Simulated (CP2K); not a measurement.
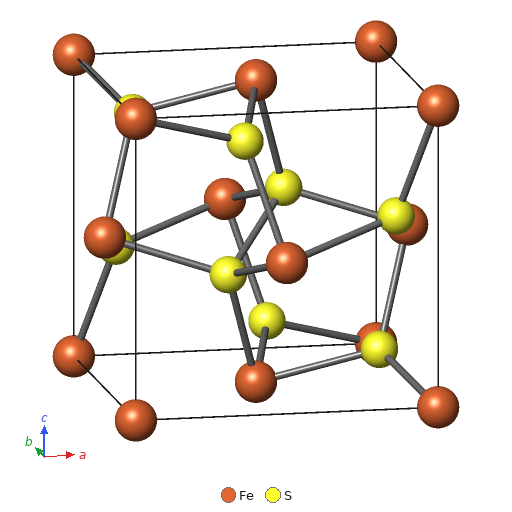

System: FeS₂, space group Pa-3 (No. 205). The picture shows the conventional cell.

Starting cell:
```
Fe S
1.0
     5.41780    0.00000    0.00000
     0.00000    5.41780    0.00000
     0.00000    0.00000    5.41780
Fe S
4 8
Direct
  0.00000 0.50000 0.50000
  0.50000 0.50000 0.00000
  0.50000 0.00000 0.50000
  0.00000 0.00000 0.00000
  0.38482 0.11518 0.88482
  0.11518 0.88482 0.38482
  0.88482 0.38482 0.11518
  0.61518 0.61518 0.61518
  0.61518 0.88482 0.11518
  0.88482 0.11518 0.61518
  0.11518 0.61518 0.88482
  0.38482 0.38482 0.38482
```

Calculation (CP2K 2026.2): DFT in Gaussian orbitals with a plane-wave density, collinear spins; energies at scaled volumes of the given cell, shape and fractions fixed, counted from the fit's minimum, third-order Birch-Murnaghan fit. Level: PBE, collinear spin.

```csv
setting,value
k mesh,5×5×5
occupations,Fermi–Dirac
smearing width,0.05 eV
potentials,GTH PBE with UZH TZVP basis
density cutoff,6803 eV
program settings,"ngrids 5, basis sets Fe TZVP-MOLOPT-PBE-GTH-q16, basis sets S TZVP-MOLOPT-PBE-GTH-q6, cutoff ry 500 Ry, rel cutoff ry 60 Ry"
```

What does the calculation give for the energy and pressure against volume? The volume takes the values 12.46, 12.72, 12.99, 13.25, 13.52, 13.78, 14.05 Å³/atom.

A third-order Birch–Murnaghan fit gives V0 = 13.32 Å³/atom, B0 = 153 GPa and B′ = 4.9. The energy is 30.35 meV/atom at volume 12.46 Å³/atom and 17.16 meV/atom at 14.05 Å³/atom; the lowest computed point is at volume 13.25 Å³/atom (0.18 meV/atom). The pressure falls from 12.14 GPa at volume 12.46 Å³/atom to −7.21 GPa at 14.05 Å³/atom, and changes sign near 13.32 Å³/atom.

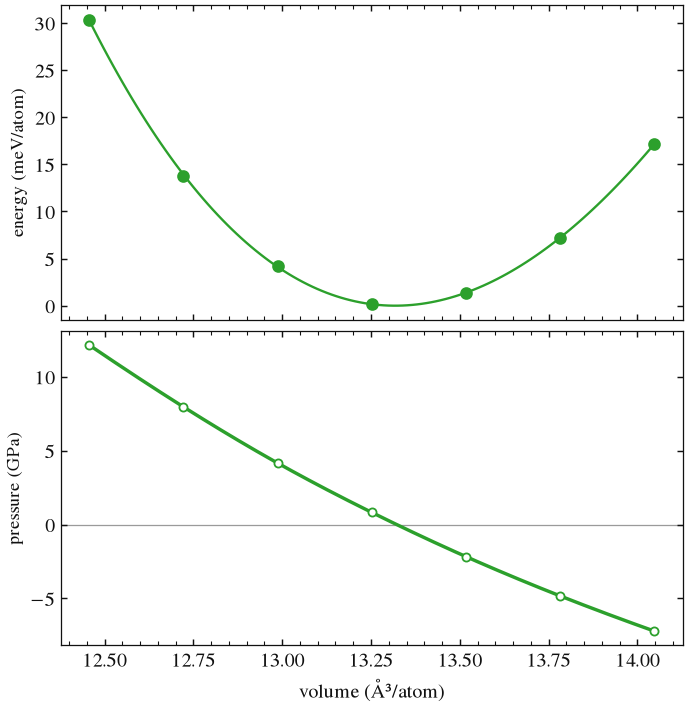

Keep in mind: shape and atomic fractions are frozen while scaling, which makes layered, chain and framework solids too stiff.

Run time: the PBE equation of state behind this (12 atoms in its input) took 4.8 min of wall time on 8 threads of Intel Xeon Platinum 8488C (Sapphire Rapids). The host was shared with other jobs.
